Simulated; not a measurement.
**LiAl₆As₆: nudged elastic band (part 2 of 2)**

Continued. System: LiAl₆As₆ (defect cell, 13 atoms in the cell). Method: DFT PBE, scalar-relativistic, plane waves, PAW, no spin polarisation; cutoff 420 eV, 2×3×3 k-mesh, Gaussian smearing of 0.02 eV. The structure derives from a Materials Project entry. It belongs to a series of runs on one base structure; here: climbing-image band for the jump of Li by 3.32 A.

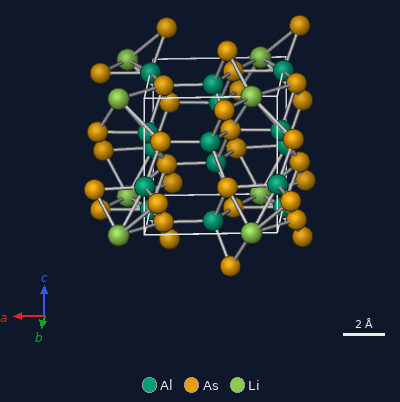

**Figure 1.** The input geometry (ball-and-stick view of the cell of the calculation, seen at an oblique angle; bonded neighbours outside the cell are drawn too).

### Output, continued
```
  k-point 0: bands = ["-39.4257", "-28.2615", "-28.2615", "-28.2605", "-28.2559", "-28.2554", "-28.2554", "-28.2553", "-28.2553", "-28.2550", "-28.2485", "-28.2485", "-28.2482", "-28.2467", "-28.2467", "-28.2466", "-28.1049", "-28.1042", "-28.1042", "-28.0974", "-28.0974", "-28.0974", "-28.0938", "-28.0938", "-28.0937", "-28.0850", "-28.0850", "-28.0845", "-28.0845", "-28.0845", "-28.0844", "-5.3760", "-4.4474", "-3.9175", "-3.9175", "-3.7286", "-3.7285", "1.0457", "1.0457", "1.2628", "1.2628", "1.2781", "2.4337", "2.5544", "3.5050", "3.6309", "4.2613", "4.2613", "4.2913", "4.2914", "4.6672", "5.4053", "5.4053", "6.0584", "6.0584", "8.1661", "8.5955", "9.0168", "9.1371", "9.8490", "9.8492", "10.0195", "10.0195", "10.1121", "10.1123", "10.5998", "11.1882", "11.1882", "12.0333"]
  k-point 1: bands = ["-39.4257", "-28.2614", "-28.2613", "-28.2608", "-28.2558", "-28.2556", "-28.2555", "-28.2553", "-28.2551", "-28.2549", "-28.2485", "-28.2484", "-28.2483", "-28.2468", "-28.2468", "-28.2464", "-28.1047", "-28.1044", "-28.1043", "-28.0976", "-28.0974", "-28.0973", "-28.0938", "-28.0938", "-28.0935", "-28.0851", "-28.0850", "-28.0849", "-28.0847", "-28.0843", "-28.0840", "-5.0906", "-4.3951", "-4.2226", "-4.1350", "-3.7983", "-3.7366", "0.7823", "1.1196", "1.3136", "1.4236", "1.8780", "3.1937", "3.3587", "3.3988", "3.6313", "3.8196", "3.8723", "4.2914", "4.5244", "4.6685", "4.8337", "5.0865", "5.4685", "5.5631", "8.4035", "8.8529", "9.0623", "9.1900", "9.3290", "9.4985", "10.2350", "10.3496", "10.5511", "10.6580", "10.7773", "10.8540", "10.9200", "11.0289"]
  k-point 2: bands = ["-39.4257", "-28.2614", "-28.2613", "-28.2608", "-28.2558", "-28.2556", "-28.2555", "-28.2553", "-28.2551", "-28.2549", "-28.2485", "-28.2484", "-28.2483", "-28.2468", "-28.2468", "-28.2464", "-28.1047", "-28.1044", "-28.1043", "-28.0976", "-28.0974", "-28.0973", "-28.0938", "-28.0938", "-28.0935", "-28.0851", "-28.0850", "-28.0849", "-28.0847", "-28.0843", "-28.0840", "-5.0906", "-4.3951", "-4.2226", "-4.1350", "-3.7984", "-3.7366", "0.7823", "1.1196", "1.3136", "1.4237", "1.8780", "3.1937", "3.3588", "3.3987", "3.6312", "3.8201", "3.8718", "4.2913", "4.5244", "4.6688", "4.8335", "5.0865", "5.4685", "5.5631", "8.4036", "8.8528", "9.0622", "9.1900", "9.3292", "9.4982", "10.2357", "10.3493", "10.5510", "10.6577", "10.7771", "10.8544", "10.9198", "11.0293"]
  k-point 8: bands = ["-39.4257", "-28.2614", "-28.2611", "-28.2611", "-28.2558", "-28.2557", "-28.2554", "-28.2552", "-28.2552", "-28.2549", "-28.2484", "-28.2484", "-28.2483", "-28.2468", "-28.2468", "-28.2464", "-28.1045", "-28.1044", "-28.1044", "-28.0976", "-28.0973", "-28.0973", "-28.0938", "-28.0938", "-28.0935", "-28.0851", "-28.0851", "-28.0850", "-28.0843", "-28.0842", "-28.0842", "-4.6176", "-4.6175", "-4.5766", "-3.9082", "-3.9082", "-3.8996", "1.1418", "1.1422", "1.2022", "2.1015", "2.1779", "2.1783", "3.0171", "3.1060", "3.1064", "4.2044", "4.2046", "4.5762", "5.0878", "5.0879", "5.1695", "5.2331", "5.2338", "5.4545", "7.9259", "8.0599", "8.0624", "8.7408", "8.7411", "8.9332", "9.9068", "9.9069", "9.9322", "11.3254", "11.3258", "11.4265", "11.5446", "11.5999"]
this run last wrote the band of iteration 5 to [file]
--- NEB band (7 images, 5 band iterations, 184 SCF iterations) ---
  forward barrier  = 0.578122 eV
  backward barrier = 0.578122 eV
  lagrangian_above_aufbau_ev (what the smearing adds, to first order; not taken off the barriers): saddle image -0.001865 eV, end points -0.002469 and -0.002469 eV
  climbing image's point = of an order that was not read
  energies are F+E_penalty+E_count in eV, relative to image 0
  image     s (Å)  Δ vs image 0  max|band force component| (eV/Å)
      0    0.0000      0.000000                                 —
      1    0.5565      0.126400                          3.431e-3
      2    1.1131      0.410739                          1.495e-2
  *   3    1.6697      0.578122                          7.799e-3
      4    2.2154      0.400722                          3.530e-3
      5    2.7611      0.106321                          8.741e-4
      6    3.3067      0.000000                                 —
  climbing-image geometry (image 3):
  cell:  # Å, volume = 281.8479 Å³
    - [0.0, 0.0, 6.6411715153]
    - [6.0624807897, -3.5001749159, 0.0]
    - [0.0, 7.0003498318, 0.0]
  atoms:
    - { symbol: Al, position: [0.008563882554191658, -0.0001380498793315959, 0.3528816417808822] }
    - { symbol: Al, position: [0.008563788296829215, 0.6471320398892706, 0.6469699600537646] }
    - { symbol: Al, position: [0.008563944838163506, 0.35304359399635266, 1.0001515141378368] }
    - { symbol: Al, position: [0.49581966115471876, 0.33698472973925575, 0.33698681980673156] }
    - { symbol: Al, position: [0.4958195778880859, 2.608526616211582e-5, 0.6630294496744352] }
    - { symbol: Al, position: [0.4958198342323441, 0.6630273799231331, 0.9999876960175811] }
    - { symbol: As, position: [0.37673037638978846, -2.1180379348528244e-5, 0.3316418826966077] }
    - { symbol: As, position: [0.37672988736629337, 0.6683721278621768, 0.6683267890962554] }
    - { symbol: As, position: [0.3767304868850093, 0.33168720295841675, 1.000035349507817] }
    - { symbol: As, position: [0.8702289290769686, 0.3314277993611759, 0.3314838364003872] }
    - { symbol: As, position: [0.8702285488422398, 8.061837545803884e-5, 0.6685859787316846] }
    - { symbol: As, position: [0.8702289541096734, 0.6685293610710081, 0.9999332272057287] }
    - { symbol: Li, position: [-0.06194288643430629, 1.2492666269947737e-5, 9.116902873545952e-7] }
```

### The last band as extended XYZ (Å, eV, eV/Å)
```
13
Lattice="0.0000 0.0000 6.6412 6.0625 -3.5002 0.0000 0.0000 7.0003 0.0000" Properties=species:S:1:pos:R:3:forces:R:3 image=0 energy=-32571.64846
Al    0.0001    2.4604   -0.0280   -0.0038  -0.0084   0.0060
Al    3.9320    2.2693   -0.0280    0.0090   0.0022   0.0063
Al    2.1307    5.7706   -0.0271   -0.0029   0.0052   0.0037
Al    1.9893    1.1483    3.3427   -0.0223  -0.0140  -0.0671
Al   -0.0002    4.7033    3.3429   -0.0020   0.0265  -0.0672
Al    4.0735    4.6487    3.3440    0.0245  -0.0126  -0.0678
As   -0.0001    2.3595    2.4852   -0.0007   0.0030   0.0198
As    4.0189    2.3206    2.4852   -0.0014  -0.0042   0.0199
As    2.0438    5.8202    2.4859    0.0019   0.0013   0.0171
As    1.9379    1.1187    5.8196   -0.0286  -0.0169   0.0342
As    0.0003    4.7626    5.8198   -0.0014   0.0330   0.0335
As    4.1246    4.6188    5.8210    0.0283  -0.0154   0.0292
Li   -0.0001    0.0000    1.2786   -0.0006   0.0002   0.0322
13
Lattice="0.0000 0.0000 6.6412 6.0625 -3.5002 0.0000 0.0000 7.0003 0.0000" Properties=species:S:1:pos:R:3:forces:R:3 image=1 energy=-32571.52206
Al   -0.0006    2.5087   -0.0049   -0.0021  -0.0023  -0.0662
Al    3.8903    2.2451   -0.0049    0.0030  -0.0007  -0.0662
Al    2.1730    5.7465   -0.0049   -0.0009   0.0029  -0.0661
Al    2.0108    1.1610    3.3281   -0.0170  -0.0105  -0.0175
Al    0.0001    4.6784    3.3281   -0.0006   0.0200  -0.0175
Al    4.0517    4.6610    3.3282    0.0176  -0.0095  -0.0173
As   -0.0001    2.3305    2.4937   -0.0005   0.0061  -0.0343
As    4.0443    2.3347    2.4937   -0.0050  -0.0036  -0.0343
As    2.0185    5.8351    2.4937    0.0055  -0.0025  -0.0344
As    1.9250    1.1117    5.8077   -0.0263  -0.0157  -0.0147
As    0.0005    4.7773    5.8077   -0.0006   0.0306  -0.0147
As    4.1372    4.6112    5.8077    0.0268  -0.0149  -0.0150
Li    0.0001   -0.0001    0.7145    0.0000   0.0000   0.3980
13
Lattice="0.0000 0.0000 6.6412 6.0625 -3.5002 0.0000 0.0000 7.0003 0.0000" Properties=species:S:1:pos:R:3:forces:R:3 image=2 energy=-32571.23772
Al   -0.0014    2.5146    0.0363   -0.0121   0.0307  -0.0507
Al    3.8855    2.2416    0.0363   -0.0206  -0.0258  -0.0507
Al    2.1786    5.7442    0.0363    0.0326  -0.0049  -0.0507
Al    2.0354    1.1752    3.3072   -0.0058  -0.0058  -0.0304
Al    0.0002    4.6500    3.3072   -0.0021   0.0079  -0.0304
Al    4.0271    4.6752    3.3072    0.0079  -0.0021  -0.0304
As   -0.0002    2.3229    2.4971   -0.0024   0.0042  -0.0497
As    4.0510    2.3384    2.4971   -0.0024  -0.0041  -0.0497
As    2.0119    5.8391    2.4971    0.0048   0.0000  -0.0497
As    1.9620    1.1335    5.7874   -0.0487  -0.0290  -0.0298
As    0.0007    4.7344    5.7874   -0.0008   0.0567  -0.0298
As    4.0999    4.6325    5.7874    0.0495  -0.0277  -0.0297
Li    0.0001   -0.0001    0.1511    0.0000   0.0000   0.4817
13
Lattice="0.0000 0.0000 6.6412 6.0625 -3.5002 0.0000 0.0000 7.0003 0.0000" Properties=species:S:1:pos:R:3:forces:R:3 image=3 energy=-32571.07034
Al   -0.0008    2.4708    0.0569   -0.0070  -0.0036   0.0000
Al    3.9232    2.2639    0.0569    0.0067  -0.0043   0.0000
Al    2.1403    5.7657    0.0569    0.0004   0.0079   0.0000
Al    2.0430    1.1795    3.2928   -0.0041  -0.0040   0.0011
Al    0.0002    4.6413    3.2928   -0.0014   0.0055   0.0011
Al    4.0196    4.6796    3.2928    0.0055  -0.0015   0.0011
As   -0.0001    2.3217    2.5019   -0.0013  -0.0054   0.0024
As    4.0520    2.3391    2.5019    0.0054   0.0016   0.0025
As    2.0108    5.8396    2.5019   -0.0040   0.0039   0.0024
As    2.0093    1.1604    5.7793   -0.0019  -0.0020  -0.0034
As    0.0005    4.6801    5.7793   -0.0008   0.0027  -0.0034
As    4.0529    4.6599    5.7793    0.0027  -0.0006  -0.0034
Li    0.0001    0.0000   -0.4114    0.0000   0.0000  -0.0006
13
Lattice="0.0000 0.0000 6.6412 6.0625 -3.5002 0.0000 0.0000 7.0003 0.0000" Properties=species:S:1:pos:R:3:forces:R:3 image=4 energy=-32571.24773
Al   -0.0003    2.4011    0.0554   -0.0023  -0.0734   0.0430
Al    3.9833    2.2993    0.0554    0.0647   0.0347   0.0430
Al    2.0797    5.8001    0.0554   -0.0624   0.0386   0.0430
Al    2.0295    1.1718    3.2886   -0.0154  -0.0097   0.0421
Al    0.0002    4.6569    3.2886   -0.0007   0.0182   0.0421
Al    4.0330    4.6718    3.2886    0.0161  -0.0085   0.0421
As    0.0000    2.3242    2.5025   -0.0006   0.0007   0.0483
As    4.0497    2.3379    2.5025   -0.0003  -0.0009   0.0484
As    2.0130    5.8383    2.5025    0.0009   0.0002   0.0483
As    2.0396    1.1778    5.7832    0.0318   0.0173   0.0457
As    0.0003    4.6451    5.7832   -0.0009  -0.0362   0.0457
As    4.0228    4.6776    5.7832   -0.0309   0.0189   0.0457
Li    0.0001    0.0000   -0.9611    0.0000   0.0000  -0.5376
13
Lattice="0.0000 0.0000 6.6412 6.0625 -3.5002 0.0000 0.0000 7.0003 0.0000" Properties=species:S:1:pos:R:3:forces:R:3 image=5 energy=-32571.54214
Al    0.0000    2.3316    0.0396    0.0000  -0.0519   0.0203
Al    4.0433    2.3343    0.0396    0.0450   0.0260   0.0203
Al    2.0194    5.8346    0.0396   -0.0449   0.0260   0.0203
Al    2.0599    1.1893    3.2889    0.0233   0.0134   0.0322
Al    0.0001    4.6218    3.2889   -0.0001  -0.0268   0.0322
Al    4.0027    4.6894    3.2889   -0.0232   0.0135   0.0322
As    0.0001    2.2981    2.5026    0.0000  -0.0193   0.0322
As    4.0723    2.3511    2.5026    0.0167   0.0096   0.0321
As    1.9903    5.8513    2.5026   -0.0167   0.0096   0.0322
As    2.0532    1.1854    5.7964    0.0094   0.0052   0.0411
As    0.0001    4.6296    5.7964   -0.0002  -0.0108   0.0411
As    4.0094    4.6855    5.7964   -0.0092   0.0055   0.0411
Li    0.0001    0.0000   -1.5080    0.0000   0.0000  -0.3774
13
Lattice="0.0000 0.0000 6.6412 6.0625 -3.5002 0.0000 0.0000 7.0003 0.0000" Properties=species:S:1:pos:R:3:forces:R:3 image=6 energy=-32571.64846
Al    0.0002    2.2969    0.0221    0.0009  -0.0263  -0.0671
Al    4.0733    2.3519    0.0234    0.0232   0.0149  -0.0678
Al    1.9892    5.8517    0.0223   -0.0240   0.0115  -0.0672
Al    2.1304    1.2303    3.2935   -0.0059   0.0001   0.0037
Al    0.0007    4.5398    3.2926    0.0026   0.0089   0.0063
Al    3.9318    4.7305    3.2926    0.0054  -0.0075   0.0060
As    0.0001    2.2377    2.4990    0.0003  -0.0332   0.0342
As    4.1247    2.3812    2.5004    0.0274   0.0168   0.0292
As    1.9381    5.8818    2.4992   -0.0293   0.0153   0.0335
As    2.0439    1.1799    5.8065   -0.0002   0.0023   0.0171
As   -0.0002    4.6408    5.8058    0.0029  -0.0033   0.0199
As    4.0190    4.6798    5.8058   -0.0030   0.0009   0.0199
Li   -0.0001   -0.0001   -2.0420   -0.0005  -0.0004   0.0322
```

The run was set up as follows.

### Input
```yaml
crystal:
  lattice:
    - [0.0, 0.0, 6.6411715153]
    - [6.0624807897, -3.5001749159, 0.0]
    - [0.0, 7.0003498318, 0.0]
  atoms:
    - { symbol: Al, position: [-0.0042151893, 2.22018e-05, 0.351476436] }
    - { symbol: Al, position: [-0.0042209807, 0.64857317, 0.6484528679] }
    - { symbol: Al, position: [-0.0040770851, 0.3514519774, 1.0000500225] }
    - { symbol: Al, position: [0.503328501, 0.3281337639, 0.3281011355] }
    - { symbol: Al, position: [0.5033536569, -3.55566e-05, 0.6718523387] }
    - { symbol: Al, position: [0.5035243933, 0.6719177856, 1.0000260514] }
    - { symbol: As, position: [0.3742132024, -2.22018e-05, 0.3370480657] }
    - { symbol: As, position: [0.3742117763, 0.6629195116, 0.6629568945] }
    - { symbol: As, position: [0.3743176261, 0.3371164168, 0.9999739486] }
    - { symbol: As, position: [0.8762921332, 0.3196603426, 0.3196381908] }
    - { symbol: As, position: [0.8763201626, 5.72468e-05, 0.6803704272] }
    - { symbol: As, position: [0.8765056487, 0.68034413, 0.9999727085] }
    - { symbol: Li, position: [0.1925311398, -1.9283e-05, -8.4788e-06] }
basis:
  ecutwfc: 420
  xc_grid: 2
kpoints:
  mp_grid: { grid: [2, 3, 3], shift: [0.5, 0.0, 0.0] }
hamiltonian:
  xc: pbe
scf:
  occupations: { method: gaussian, width: 0.02 }
output:
  forces: true
neb:
  images: 5
  f_tol: 0.05
  max_iterations: 70
  order_check: false
  final_atoms:
    - { symbol: Al, position: [0.003328501, 3.26284e-05, 0.3281337639] }
    - { symbol: Al, position: [0.0035243933, 0.6718917343, 0.6719177856] }
    - { symbol: Al, position: [0.0033536569, 0.3281121047, 0.9999644434] }
    - { symbol: Al, position: [0.4959229149, 0.351401955, 0.3514519774] }
    - { symbol: Al, position: [0.4957790193, 0.0001203021, 0.64857317] }
    - { symbol: Al, position: [0.4957848107, 0.6485457658, 1.0000222018] }
    - { symbol: As, position: [0.3762921332, 2.21518e-05, 0.3196603426] }
    - { symbol: As, position: [0.3765056487, 0.6803714215, 0.68034413] }
    - { symbol: As, position: [0.3763201626, 0.3196868196, 1.0000572468] }
    - { symbol: As, position: [0.8743176261, 0.3371424682, 0.3371164168] }
    - { symbol: As, position: [0.8742117763, -3.7383e-05, 0.6629195116] }
    - { symbol: As, position: [0.8742132024, 0.6629297325, 0.9999777982] }
    - { symbol: Li, position: [-0.3074688602, -1.08043e-05, -1.9283e-05] }
```

Launch command:
```bash
dft run input.yaml --threads 4 --pin off --max-ram 10240MiB --backend cpu --events-out ev --progress --plain --runs-dir out
```

### Summary

- outcome: converged
- highest image above the start: 0.578 eV
- highest image above the end: 0.578 eV
- electrons treated: 111
- hardware: 4 threads of Intel Xeon (Granite Rapids), 176 GiB of memory available, shared host
- wall time: 2.1 min (CPU time 6 min)
- peak memory: 1.5 GiB

### Notes

The order of the saddle point was not checked.
